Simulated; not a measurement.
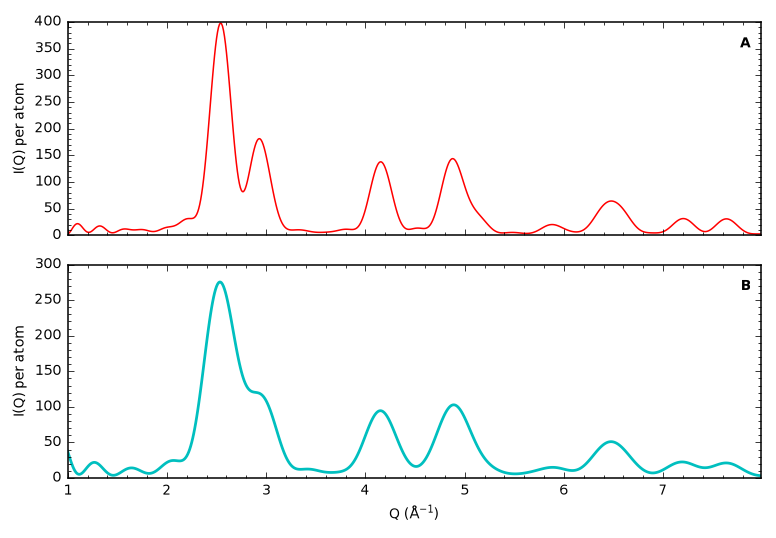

X-ray scattering of spheres cut from the crystal structure of VH2 (Fm-3m, a = 4.271 Å, b = 4.271 Å, c = 4.271 Å, α = 90.00°, β = 90.00°, γ = 90.00°), calculated atom by atom with the Debye equation (B = 0.5 Å², no relaxation of the surface). It is based on the input geometry of an electronic-structure calculation (not necessarily at equilibrium).

The spheres are 20 and 28 Å across. Which curve is which?

curve A: 28 Å (1811 atoms); curve B: 20 Å (633 atoms). Peak widths go roughly as 2π/D, so the largest sphere has the sharpest peaks.

Index the main peaks of the largest sphere.

Q ≈ 2.54 Å⁻¹: 111; Q ≈ 2.93 Å⁻¹: 200; Q ≈ 4.15 Å⁻¹: 220; Q ≈ 4.88 Å⁻¹: 311; Q ≈ 6.48 Å⁻¹: 331 + 420; Q ≈ 7.20 Å⁻¹: 422.

The run behind this (6 atoms in its input) took 7.4 s of wall time on 2 threads (processor not recorded). The program was a development build.
